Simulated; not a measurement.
Read the following structure.

```yaml
crystal:
  lattice:
    - [5.82482, 0.00000, 0.00000]
    - [0.00000, 6.27297, 0.00000]
    - [0.00000, 0.00000, 2.99810]
  atoms:
    - { symbol: Ge, position: [0.16929, 0.62766, 0.00000] }
    - { symbol: Ge, position: [0.83071, 0.37234, 0.00000] }
    - { symbol: Ge, position: [0.33071, 0.12766, 0.50000] }
    - { symbol: Ge, position: [0.66929, 0.87234, 0.50000] }
    - { symbol: Pt, position: [0.00000, 0.00000, 0.00000] }
    - { symbol: Pt, position: [0.50000, 0.50000, 0.50000] }
```

Interpret the file: composition, symmetry and coordination.

Answer. The stoichiometry is Ge2Pt. The structure has Pnnm (No. 58) symmetry and a primitive orthorhombic lattice. In the cell are 4 Ge, 2 Pt, which makes 2 formula units. The coordination shell of Ge holds three Pt and one Ge (2.54 to 2.57 Å to Pt, 2.54 Å to Ge). Pt is coordinated by six Ge in a distorted octahedral arrangement at 2.54 to 2.57 Å. The bonds build a three-dimensional framework.

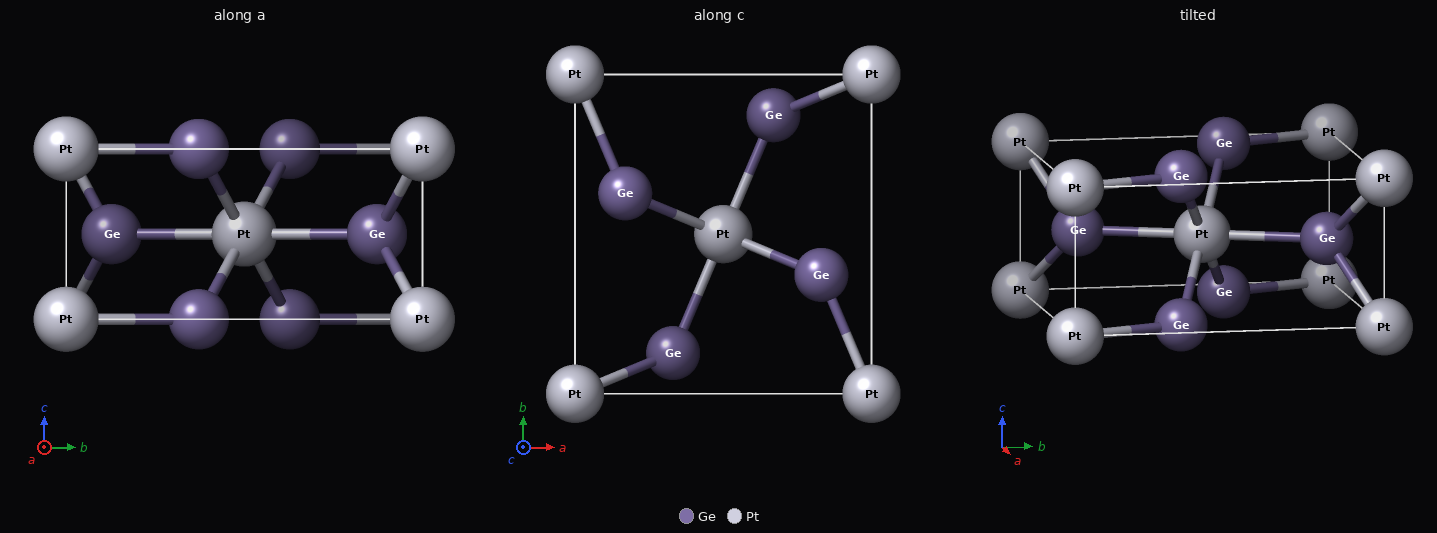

View along the a axis, along the c axis and slightly off an axis, drawn as a ball-and-stick model. The lines enclose the conventional unit cell; boundary atoms appear with their images.

Provenance: a structure as deposited in the Crystallography Open Database. Earlier steps of the study may have refined or changed the cell and positions. It went into a calculation with the program.

Run time: a run of the PBE single point behind this (6 atoms in its input) needed 8.3 s on one thread of AMD EPYC 9R45 (Zen 5), with a peak memory of 0.76 GiB. The command was `dft run input.yaml --threads 1 --pin off --max-ram 2560MiB --backend cpu --events-out ev --progress --plain --runs-dir out`. The host was shared, so the time is rough. The program was a development build.
